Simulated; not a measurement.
System: anatase TiO2, space group I4_1/amd (No. 141), 6 atoms in the primitive cell. The cell is scaled at fixed shape and fractional positions. At 11.35 Å³/atom, a = 3.784 Å, c = 9.515 Å (tetragonal axes). Method: PBEsol, all-electron LAPW, no spin polarisation, no spin-orbit coupling, 10×10×10 k mesh, Fermi-Dirac smearing of 0.05 eV.

At 11.35 Å³/atom the direct gaps are 2.55 eV (Γ), 2.56 eV (Z), 3.39 eV (X) and 3.87 eV (N).

Q: How does each gap move from 10.67 Å³/atom to 12.04 Å³/atom?

A: Γ falls by 0.36 eV, Z falls by 0.28 eV, X falls by 0.56 eV and N falls by 0.51 eV. Straight lines against ln V have slopes of −3.0 eV at Γ, −2.4 eV at Z, −4.7 eV at X and −4.2 eV at N.

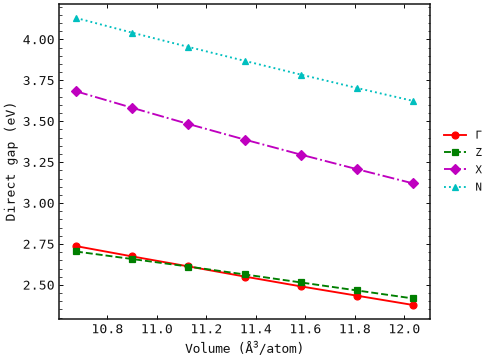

Direct gap at each named k point. In reduced coordinates of the cell that was run, Z is (0.5, 0.5, −0.5), X is (−0.5, 0.5, 0) and N is (0, 0.5, −0.5).

| volume | Γ (eV) | Z (eV) | X (eV) | N (eV) | pressure (GPa) |
| --- | --- | --- | --- | --- | --- |
| 10.67 Å³/atom | 2.74 | 2.70 | 3.68 | 4.13 | 14.3 |
| 10.90 Å³/atom | 2.67 | 2.66 | 3.58 | 4.04 | 8.6 |
| 11.13 Å³/atom | 2.61 | 2.61 | 3.48 | 3.95 | 3.5 |
| 11.35 Å³/atom | 2.55 | 2.56 | 3.39 | 3.87 | −1.1 |
| 11.58 Å³/atom | 2.49 | 2.51 | 3.30 | 3.79 | −5.2 |
| 11.81 Å³/atom | 2.43 | 2.47 | 3.21 | 3.70 | −8.9 |
| 12.04 Å³/atom | 2.38 | 2.42 | 3.12 | 3.62 | −12.2 |

The smallest gap over all k points computed is 2.21, 2.17, 2.13, 2.08, 2.04, 2.00 and 1.96 eV in turn; it lies up to 0.49 eV under the lowest value plotted. LDA, GGA and most meta-GGA functionals understate gaps.

Run times: 7 timed runs behind this (PBEsol single point; inputs of 6 atoms) took 64 to 73 s of wall time each (median 71 s), on 4 threads of Arm Neoverse N1. Launch command: `dft run input.yaml --threads 4 --pin off --max-ram 12288MiB --backend cpu --events-out ev --progress --plain --runs-dir out`. The hosts were shared with other jobs. The program was a development build.
